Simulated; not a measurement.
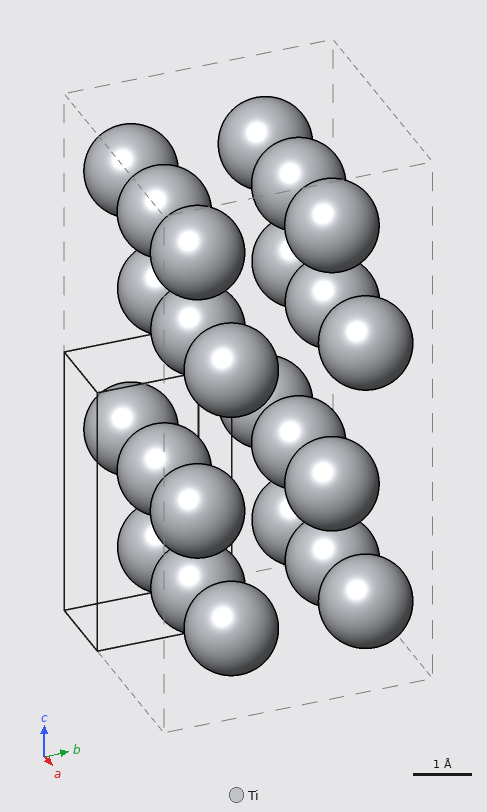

View slightly off an axis, drawn as a spheres-only model. The conventional unit cell (solid box) is repeated to 3×2×2 cells. Cell: a = 3.074 Å, b = 3.074 Å, c = 4.603 Å, α = 90.00°, β = 90.00°, γ = 120.00°.

The element is titanium. Symmetry: P-3m1 (No. 164), primitive hexagonal lattice. The cell holds two atoms.

The structure was taken from a structure as deposited in the Crystallography Open Database. The cell was then strained or its atoms displaced on purpose. A calculation with the program used it as input.

At this level of theory the cell isn't at rest (stretched, at -6 GPa and force components up to 0.8 eV/Å), so its distances can differ from those at equilibrium, the more so the softer the solid.

The PBE single point behind this (2 atoms in its input) took 2.7 s (wall time) on one thread (processor not recorded). The program was a development build.
